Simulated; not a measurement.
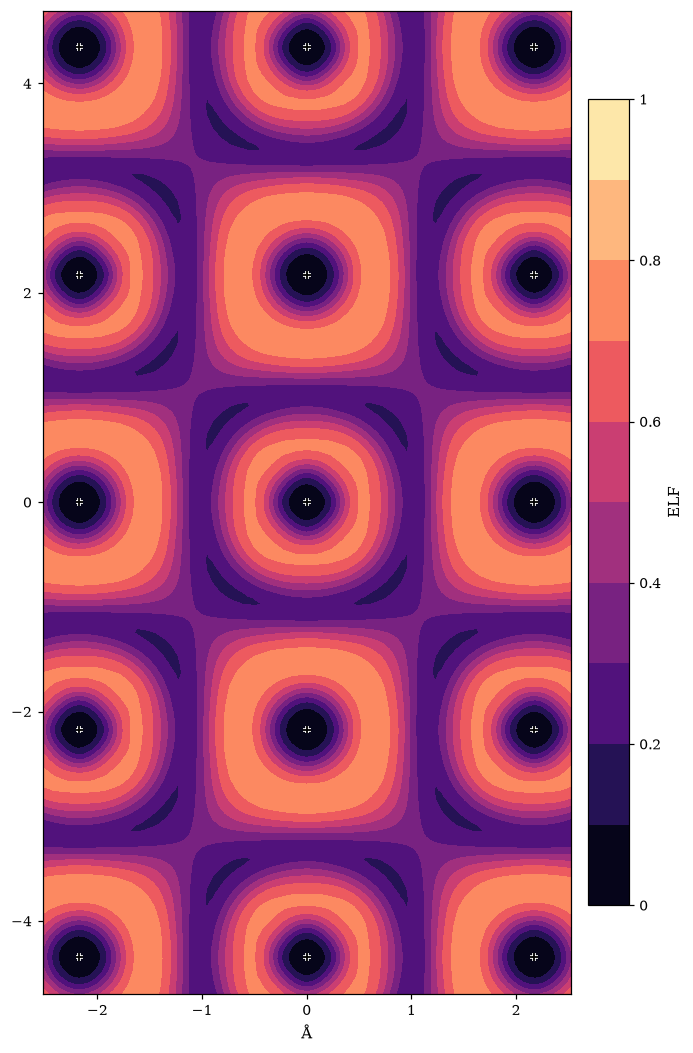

The ELF on a plane through atoms (crosses mark nuclei in the plane).

Level of theory: DFT PBEsol, scalar-relativistic, plane waves, PAW.

Candidates:
A. TiO, a = 4.96 Å, b = 4.96 Å, c = 2.84 Å, α = 90.00°, β = 90.00°, γ = 120.00°. Space group P-62m; a cell that goes back to a database of computed crystals (as listed there, or changed since), not necessarily the ambient phase; computed without spin polarisation.
B. WC, a = 4.35 Å, b = 6.15 Å, c = 6.15 Å, α = 90.00°, β = 90.00°, γ = 90.00°. Space group Amm2; a structure from a database of computed crystals, not necessarily the ambient phase; changed on purpose from its base cell (atom 1 (W) moved -0.100 A along Cartesian [1 1 0]); not relaxed (largest force 0.8 eV/Å).

### Which system is this?

Candidate B: WC on the (011) plane of the conventional cell, which holds W and C. W–C (2.17 Å): the ELF peaks at about 0.75 in the valence shell of C, 0.7 Å from its nucleus, and is about 0.25 at the midpoint.

Run times: of two timed runs behind this (PBEsol single point; inputs of 6 to 8 atoms), the shorter took 2.4 min of wall time and the longer 3.3 min, on one thread of Arm Neoverse V1 or virtual AMD Turin (Zen 5). The hosts were shared with other jobs. The program was a development build.
